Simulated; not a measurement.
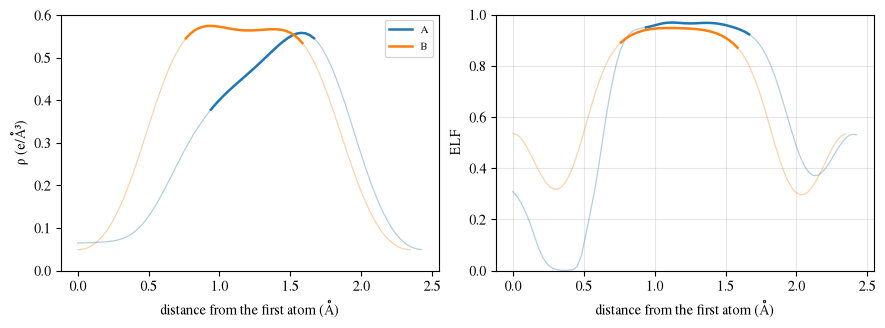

The picture shows: AlSi35 (cell with a defect). Valence electron density and ELF along straight lines between neighbouring atoms. Thin, pale parts lie inside the atomic spheres.

The program warned that a starting moment wasn't kept; spin-polarised, but the moments vanished.

These are results of an electronic-structure code, DFT PBE, scalar-relativistic, plane waves, PAW, not measurements.

In a PAW calculation such maps are meaningful between the atoms, not at the nuclei.

```cif
data_structure
_symmetry_space_group_name_H-M 'P 1'
_symmetry_Int_Tables_number 1
_cell_length_a 9.2201
_cell_length_b 9.2201
_cell_length_c 9.2201
_cell_angle_alpha 77.593
_cell_angle_beta 77.593
_cell_angle_gamma 77.593
_cell_volume 735.84
loop_
_atom_site_label
_atom_site_type_symbol
_atom_site_fract_x
_atom_site_fract_y
_atom_site_fract_z
_atom_site_occupancy
Al1 Al 0.42218 0.08885 0.42286 1
Si1 Si 0.75553 0.09102 0.09024 1
Si2 Si 0.08957 0.42222 0.42501 1
Si3 Si 0.75554 0.75624 0.42501 1
Si4 Si 0.42434 0.42221 0.09023 1
Si5 Si 0.08956 0.09102 0.75621 1
Si6 Si 0.75634 0.42302 0.75702 1
Si7 Si 0.08967 0.75635 0.09033 1
Si8 Si 0.42434 0.75624 0.75620 1
Si9 Si 0.03283 0.03236 0.36634 1
Si10 Si 0.36568 0.03236 0.03349 1
Si11 Si 0.70276 0.36944 0.36715 1
Si12 Si 0.36568 0.69951 0.36634 1
Si13 Si 0.03439 0.36725 0.03504 1
Si14 Si 0.70275 0.03317 0.70342 1
Si15 Si 0.36650 0.36943 0.70341 1
Si16 Si 0.70057 0.70107 0.03504 1
Si17 Si 0.03438 0.70106 0.70123 1
Si18 Si 0.29527 0.96195 0.29593 1
Si19 Si 0.63097 0.96597 0.96725 1
Si20 Si 0.96659 0.29765 0.29995 1
Si21 Si 0.63098 0.63326 0.29995 1
Si22 Si 0.29930 0.29765 0.96724 1
Si23 Si 0.96658 0.96597 0.63163 1
Si24 Si 0.63172 0.29839 0.63236 1
Si25 Si 0.96512 0.63180 0.96578 1
Si26 Si 0.29929 0.63326 0.63163 1
Si27 Si 0.90714 0.90939 0.24338 1
Si28 Si 0.24272 0.90940 0.90781 1
Si29 Si 0.58117 0.24784 0.24085 1
Si30 Si 0.24272 0.57382 0.24338 1
Si31 Si 0.90988 0.24237 0.91055 1
Si32 Si 0.58118 0.90685 0.58184 1
Si33 Si 0.24018 0.24785 0.58183 1
Si34 Si 0.57569 0.57656 0.91056 1
Si35 Si 0.90988 0.57656 0.57637 1
```

### Which curve belongs to which contact (Al–Si and Si–Si)? The first atom named is at distance zero.

Curve A: Al–Si (2.42 Å): ρ at the midpoint is about 0.47 e/Å³; the ELF peaks at about 0.95 between the atoms, as expected for localised, covalent bonding. Curve B: Si–Si (2.35 Å): the density is about 0.56 e/Å³ at the midpoint; the ELF peaks at about 0.95 between the atoms, as expected for localised, covalent bonding.

The PBE relaxation behind this (36 atoms in its input) needed 1.9 min (wall time) on 4 threads of Arm Neoverse V2, with a peak memory of 1.9 GiB. Launch command: `dft run input.yaml --threads 4 --pin off --max-ram 10240MiB --backend cpu --events-out ev --progress --plain --runs-dir out`. The host was shared, so the time is rough. The program was a development build.
